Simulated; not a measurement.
# W: band-structure calculation

- system: W (Im-3m, 1 atom in the cell)
- method: DFT PBE, scalar-relativistic, plane waves, PAW, no spin polarisation

The structure derives from an entry of the Crystallography Open Database.

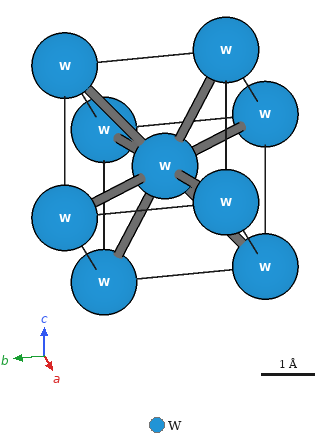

**Figure 1.** The input geometry (ball-and-stick view of the cell 2 times as large as that of the calculation, set on its symmetry axes, seen at an oblique angle).

Input file:
```yaml
crystal:
  lattice:
    - [-1.5917776929, 1.5917776929, 1.5917776929]
    - [1.5917776929, -1.5917776929, 1.5917776929]
    - [1.5917776929, 1.5917776929, -1.5917776929]
  atoms:
    - { symbol: W, position: [0.0, 0.0, 0.0] }
basis:
  ecutwfc: 420
kpoints:
  mp_grid: { grid: [18, 18, 18] }
  band_path:
    path:
      - [[0.0, 0.0, 0.0], [0.5, -0.5, 0.5], [0.0, 0.0, 0.5], [0.0, 0.0, 0.0], [0.25, 0.25, 0.25], [0.5, -0.5, 0.5]]
      - [[0.25, 0.25, 0.25], [0.0, 0.0, 0.5]]
    npoints: 14
hamiltonian:
  xc: pbe
scf:
  occupations: { method: gaussian, width: 0.1 }
  n_extra_bands: 6
output:
  forces: true
  stress: true
  eigenvalues: true
  populations: true
  dos: { projected: true, de: 0.02, nscf_kmesh: { grid: [27, 27, 27] } }
  bader: true
  write_density: true
  write_potential: true
  elf: true
  volumetric_format: npy
```

Hardware: 1 thread of Intel Xeon @ 2.50GHz (Skylake/Cascade Lake), 128 GiB of memory available, shared host.

Launch command:
```bash
dft run input.yaml --threads 1 --pin off --max-ram 2560MiB --backend cpu --events-out ev --progress --plain --runs-dir out
```

Output:
```
scf.n_extra_bands = 6 over 7 filled bands (N_el = 14.0): the run solves 13 bands
Engine: dft, x86_64-unknown-linux-gnu
Pseudopotentials: kind: paw
Pseudopotential: W, paw, valence charge 14, recommended cutoff 420 eV (normal), W.paw
Functional definition: PBE
  parameter kappa = 0.804
  parameter beta = 0.06672455060314922
  exchange = pbe_x(kappa = kappa, mu = beta*pi^2/3)
  correlation = pbe_c(beta = beta)
Crystal: 1 atoms, lattice volume = 16.133 Å³
Basis set: ecut = 420 eV, 321 PW (Γ), exchange–correlation on 40×40×40 points (8 copies of the dense FFT grid, shifted against one another)
Bands: 13, of which v1, the nominal top of the filled ones, is band 7 counted from 1 (6 counted from 0)
Symmetry: 48 space group operations
Space group: Im-3m (ITA 229), of the structure as read, at distance tolerance 2.5e-5 Å
k-points: 195 of 5832
Non-local potential: W, projectors of the file, l = 0: 3, l = 1: 2, l = 2: 2, l = 3: 1
PAW form: soft (Blöchl's): semilocal exchange-correlation on the pseudo side does not see the compensation charge
PAW one-centre angular grid: W, 590 points (default); XC on 64 Gauss nodes
Initial density: superposition of atomic densities (neutral atoms: chi_scale 0, normalization atom), corrected by the library's trained network
Initial wavefunctions: pseudopotential atomic-orbital guess
Functional: x = pbe(κ = 0.804, μ = 0.2195149727645171), c = pbe(β = 0.06672455060314922)
SCF iter   1: F=—  HF=-10384.820117 eV  |F-HF|=—  |Δ(HF+E_count)|=         —  Δρ=1.77e-3  dr2=2.65e-4  ethr=1.77e-3  ⟨swp⟩=5.0  Hψ=12808  notcnv=0  defer=7
preconditioner: auto → none  [metal: Δε(μ)=0.020 eV  Ē_g=12.304 eV  σ=0.100 eV  W_gap=0.11  n_scr=0 (ndim 8)  ℏωp=22.6 eV  f_vac=0.000  D(μ)=0.71/eV (n_scr^D=12)]
SCF iter   2: F=—  HF=-10384.819689 eV  |F-HF|=—  |Δ(HF+E_count)|=   4.28e-4  Δρ=7.52e-4  dr2=1.82e-5  ethr=1.89e-6  ⟨swp⟩=2.6  Hψ=5217  notcnv=0  defer=21
SCF iter   3: F=—  HF=-10384.819715 eV  |F-HF|=—  |Δ(HF+E_count)|=   2.57e-5  Δρ=3.26e-4  dr2=3.35e-6  ethr=1.30e-7  ⟨swp⟩=1.3  Hψ=2494  notcnv=0  defer=21
iter 4 did not close the SCF: its close was put off for the readings that it lacked (scf_convergence_deferred on its scf_iter line)
SCF iter   4: F=-10384.819721 eV  HF=-10384.819721 eV  |F-HF|=5.98e-10  |Δ(HF+E_count)|=   6.83e-6  Δρ=1.43e-5  dr2=1.37e-8  ethr=2.39e-8  ⟨swp⟩=2.1  Hψ=2940  notcnv=0  defer=21
iter 5 did not close the SCF: its close was put off for the readings that it lacked (scf_convergence_deferred on its scf_iter line)
SCF iter   5: F=-10384.819721 eV  HF=-10384.819721 eV  |F-HF|=1.09e-10  |Δ(HF+E_count)|=  6.95e-10  Δρ=1.28e-6  dr2=1.45e-10  ethr=9.82e-11  ⟨swp⟩=2.2  Hψ=3426  notcnv=0  defer=21
SCF iter   6: F=-10384.819721 eV  HF=-10384.819721 eV  |F-HF|=3.64e-12  |Δ(HF+E_count)|=  5.82e-11  Δρ=3.43e-7  dr2=7.97e-12  ethr=1.04e-12  ⟨swp⟩=6.7  Hψ=12743  notcnv=0
SCF 1 converged in 6 iterations: F = -10384.819721 eV  dr2 = 7.97e-12
  greatest PAW one-centre occupation: 1.000 electrons in one spin orbital (limit 2), on the W atom at site 0 (counted from 0), in its partial waves of l = 0
```

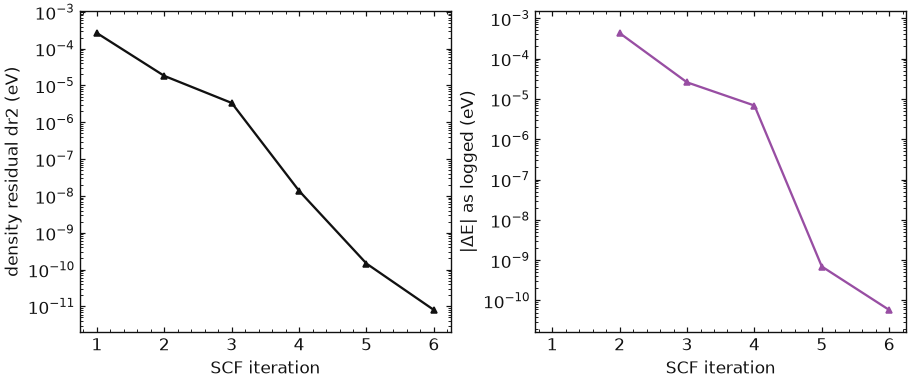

**Figure 2.** Convergence of the self-consistent field: density residual dr2 and size of the energy change against the SCF iteration. The residual falls at every step.

```
NSCF: frozen V_eff on 86 k-points
NSCF: frozen V_eff on 560 k-points
SCF converged after 6 iterations
Free energy (F): -10384.819721 eV
Harris-Foulkes:  -10384.819721 eV  (|F-HF|=3.64e-12)
Internal energy: -10384.816174 eV  (E = F + TS)
E sigma→0 (E₀):  -10384.817948 eV
Entropy (-TS):   -0.003548 eV (-3.548 meV/atom)
Fermi energy:    22.175986 eV
--- Per-component energies (eV) ---
  E_band       = -87.384711
  E_kinetic    = 449.518847
  E_local      = -610.814839  (includes V_loc(G=0)·N_el)
  E_nonlocal   = 0.289003
  E_hartree    = 218.568773
  E_xc         = -266.832534
  E_vxc        = -238.646967  (∫ρ·V_xc dr)
  E_paw        = -8562.393025  (= ΣΔE_a)
  E_vpaw       = -124.868187  (= ΣTr[D̂ρ^β])
  E_aug_tail   = -0.000063  (compensation charges beyond the density's cutoff)
  E_ewald      = -1613.152335
  E_smearing   = -0.003548  (= −TS)
  E_closure    = 0.000000  (closes the sum)
  Σ components = -10384.819721   (vs F -10384.819721, Δ=0.00e0)
--- Forces (eV/Å), atoms counted from 1 ---
  atom   1  W      0.00000000     0.00000000    -0.00000000
  max |Σ_I F_I| component: 1.09e-31 eV/Å
--- Stress (GPa, compression-positive) ---
        0.004416       0.000000      -0.000000
       -0.000000       0.004416       0.000000
        0.000000       0.000000       0.004416
  P = ⅓ Tr σ = 0.0044 GPa (0.044 kbar)
--- Band table (eV; the first three rows and the last of 195) ---
  k-point 0: bands = ["-51.9471", "-15.5730", "-15.5730", "-15.5730", "12.6441", "20.9698", "20.9698", "20.9698", "24.3886", "24.3886", "36.6467", "36.6467", "36.6467"]
  k-point 1: bands = ["-51.9433", "-15.6127", "-15.5855", "-15.5732", "12.7910", "20.8810", "20.9508", "21.1115", "24.2457", "24.3901", "36.7708", "36.8935", "37.0025"]
  k-point 2: bands = ["-51.9326", "-15.7259", "-15.6211", "-15.5737", "13.2156", "20.6354", "20.8669", "21.5318", "23.9385", "24.4015", "37.0808", "37.6117", "37.9091"]
  k-point 194: bands = ["-51.7290", "-16.4289", "-16.4289", "-16.4289", "16.4789", "16.4789", "27.2134", "27.2134", "27.2134", "30.2824", "30.2824", "30.2824", "37.9641"]
--- Löwdin populations: 1 site ---
  site symbol       q [e]
     0      W     13.8537
  spilling = 0.010453 (of n_electrons = 14.000000)
--- Bader charges: 1 site ---
  site symbol  charge [e]  shift [e]
     0      W      0.0000     0.0000
  estimated error of the sums over rays = 4.3e-7 e
```

File bader_charges.tsv:
```
# site	symbol	x_ang	y_ang	z_ang	partial_charge_e	electrons	volume_ang3	relative_density_drop	shared_charge_e	partial_wave_shift_e
# quadrature_error_electrons = 4.3e-7
0	W	0.0000	0.0000	0.0000	0.00000	74.00000	16.13	-	0.00000	0.00000
```

File populations.tsv:
```
# site	symbol	l	j	q
# orbitals = lowdin
# n_electrons = 14.000000
# spilling = 0.010453
0	W	0_5S	-	1.962915
0	W	0_6S	-	0.895989
0	W	1_5P	-	5.987927
0	W	2_5D	-	5.006821
```

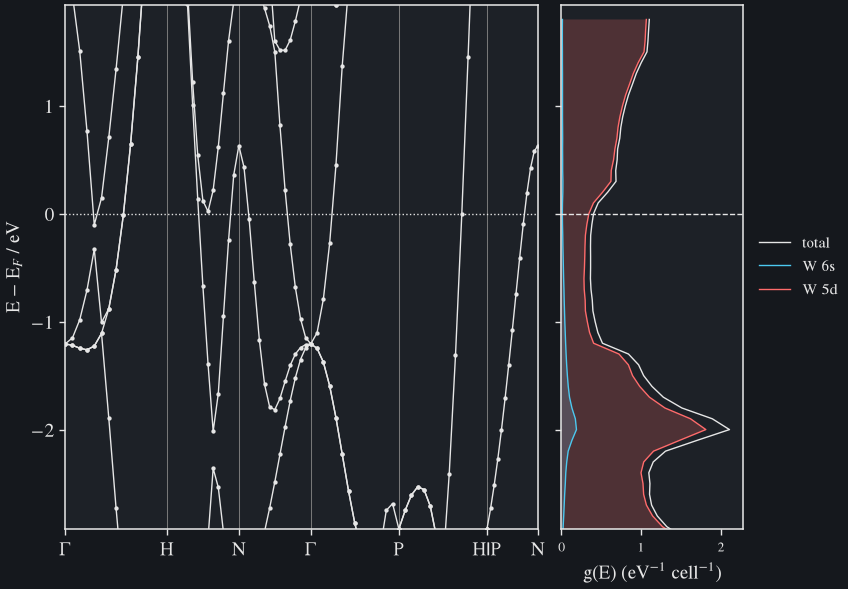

**Figure 3.** Band structure along Γ–H–N–Γ–P–H|P–N and density of states (projected on Löwdin-orthogonalised atomic shells), with energies from the Fermi level. Bands cross the Fermi level: a metal at this level of theory.

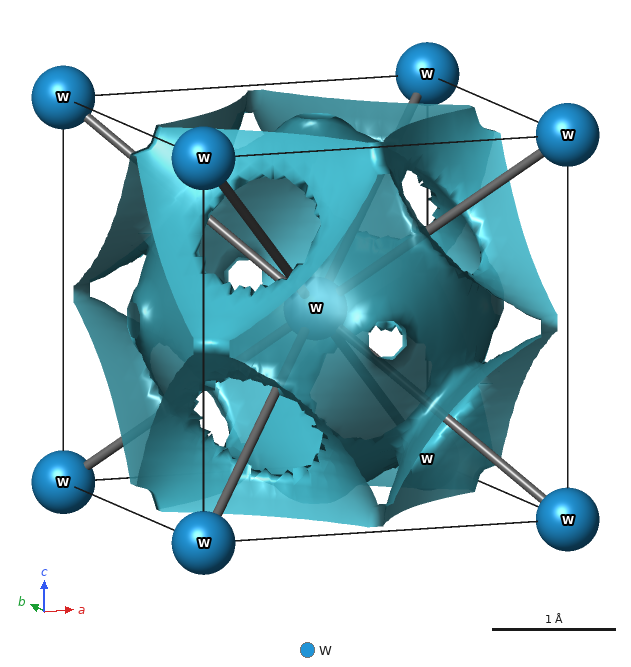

**Figure 4.** Isosurface of the ELF at 0.4 (cyan), seen slightly off an axis. Only the valence region is drawn (cores and ρ < 0.01 e/Å³ removed). Sticks mark near contacts. The outline is the cell set on symmetry axes. Values along some short contacts: W–W (2.76 Å): the ELF is about 0.40 at the midpoint (metallic bonding. The plotted fields are those of the smooth pseudo-waves, so they aren't physical inside the PAW spheres.

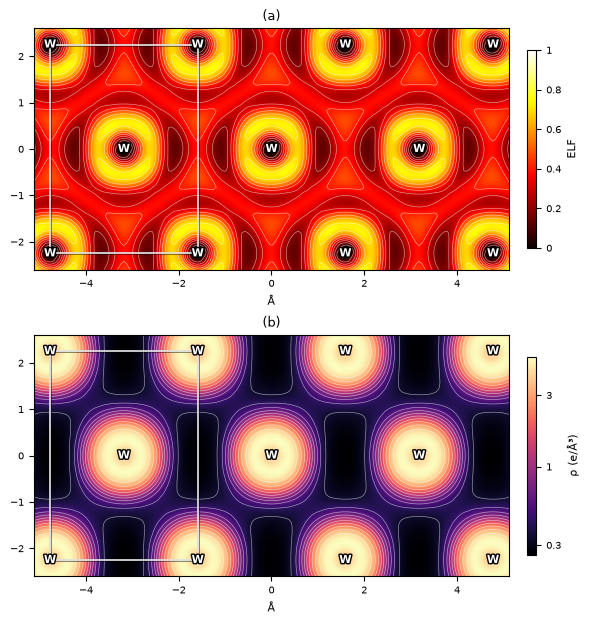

**Figure 5.** (a) electron localisation function; (b) valence pseudo-density on the (11̄0) plane of the conventional cell. Atoms in the plane: W. Away from the nuclei the density in this plane falls to 0.26 e/Å³ at its lowest. The strong features right at W lie inside the PAW spheres (semicore, d or f shells) and say nothing about bonding.

Summary:

| quantity | value |
| --- | --- |
| outcome | converged |
| space group (tolerance 0.01 Å) | Im-3m (229) |
| electrons treated | 14 |
| free energy | −10384.8197 eV |
| Fermi energy | 22.176 eV |
| gap on the k-point mesh | none (metallic) |
| pressure | 0.00 GPa |
| largest force (length of the vector) | under 0.001 eV/Å |
| wall time | 24 s |
| peak memory | 0.47 GiB |

Notes:

Spin–orbit coupling is left out, which matters for W.
